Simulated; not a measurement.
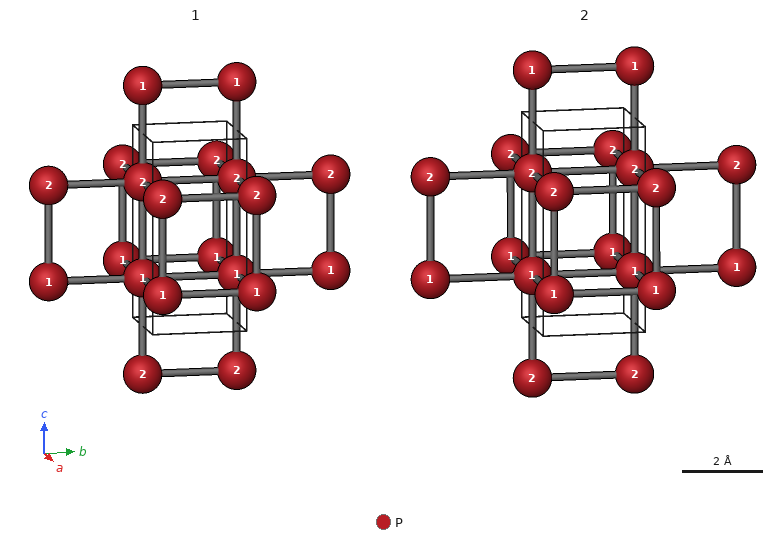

Two geometries of crystalline P (a generated structure, set up in Pmma) (coarse preliminary run), drawn at one scale. One is the start of a relaxation, the other its converged end. Style: ball-and-stick. Shown: the cell of the calculation, slightly off an axis.

Method: DFT PBE, scalar-relativistic, plane waves, PAW. Set-up: plane-wave cutoff 420 eV; k-point mesh 8 × 8 × 4; occupations gaussian; smearing width 0.1 eV; no spin polarisation; cell and atoms relaxed; force threshold 0.05 eV/Å; at most 60 steps.

Which one is relaxed?

Answer. Structure 1 is the relaxed one. Case: Bi → P on all its sites, cell and atoms relaxed. The atoms keep their places relative to the cell (all moves are under 0.005 Å). Cell: a 2.638 → 2.430 Å (−7.9 %), b 2.637 → 2.430 Å (−7.9 %), c 5.280 → 4.948 Å (−6.3 %). Volume −20.4 %. Some distances before and after: P1–P1 2.638 → 2.430 Å, P1–P2 2.640 → 2.474 Å. The space group (tolerance 0.01 Å) goes from Pm-3m (No. 221) to P4/mmm (No. 123). After 4 accepted moves (7 points after the start) the energy has fallen by 221 meV per atom. Largest force component: 0.0022 eV/Å at the start, under 0.0001 eV/Å at the end. The pressure goes from −13.97 to −0.16 GPa. The line search rejected the trial steps at points 2, 5 of the run, counted from 0. The SCF was repeated once at an unchanged geometry on a basis and grid sized afresh for the cell, which shifted the energy by 0.2 meV per atom at most. Cost: 15 s on 1 thread of Arm Neoverse V1, with other jobs on the host, peak memory 0.3 GiB.
